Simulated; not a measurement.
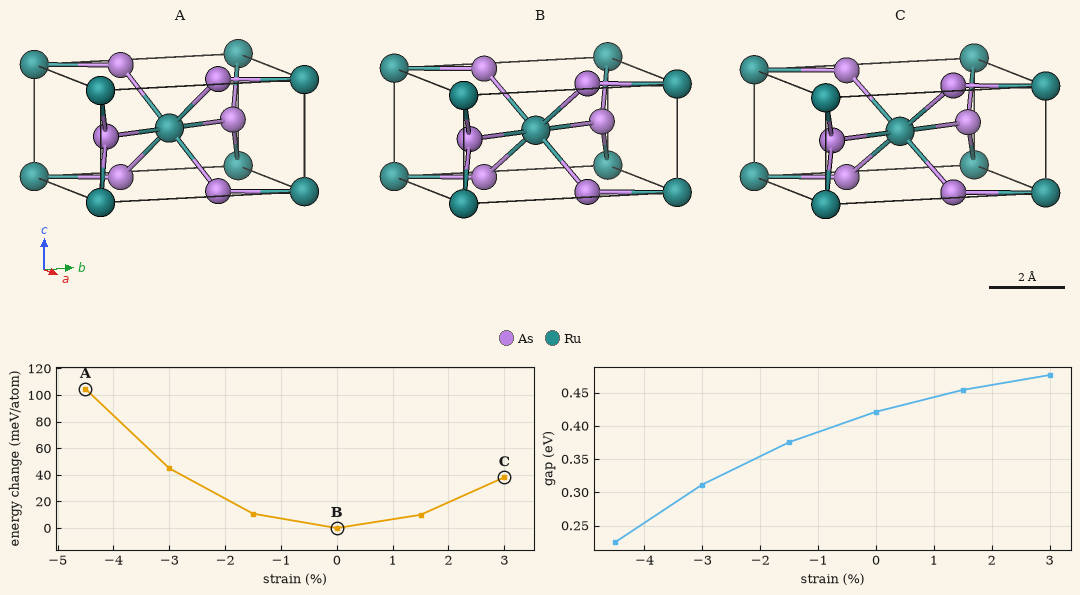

Members of a series of calculations on a crystal of As$_{2}$Ru (set up in Pnnm), marked on the first curve. A ball-and-stick model of the cell of the calculation, seen slightly off an axis.

Theory: DFT LDA, scalar-relativistic, plane waves, PAW. (plane-wave cutoff 420 eV; k-point mesh 8 × 6 × 12; occupations gaussian; smearing width 0.02 eV; no spin polarisation)

Q: Which kind of strain is it, and how does the structure respond?

A: Biaxial strain in the a–b plane, c and atoms relaxed. A (strain −4.5 %): energy change 105 meV/atom, volume 15.31 Å³ per atom, gap 0.23 eV. B (strain 0.0 %): energy change 0.0 meV/atom, volume 16.24 Å³ per atom, gap 0.42 eV. C (strain 3.0 %): energy change 38.2 meV/atom, volume 16.98 Å³ per atom, gap 0.48 eV. The rest compares A with C. The drawn cell changes as follows: a 5.150 → 5.554 Å (+7.9 %), b 5.852 → 6.311 Å (+7.9 %), c 3.049 → 2.907 Å (−4.7 %); the volume changes by +10.9 %. Among the bonded contacts that change: As–As 2.366 → 2.560 Å, As–Ru 2.326 → 2.489 Å, As–Ru 2.400 → 2.485 Å.

Wall times with 6 atoms in the input, where recorded: LDA single point, 47 s; LDA cell relaxation (5 runs), 4.1 to 5.7 min each. They ran on one thread of Arm Neoverse V1. Each time covers all that its run computed. The hosts were shared with other jobs. The program was a development build.
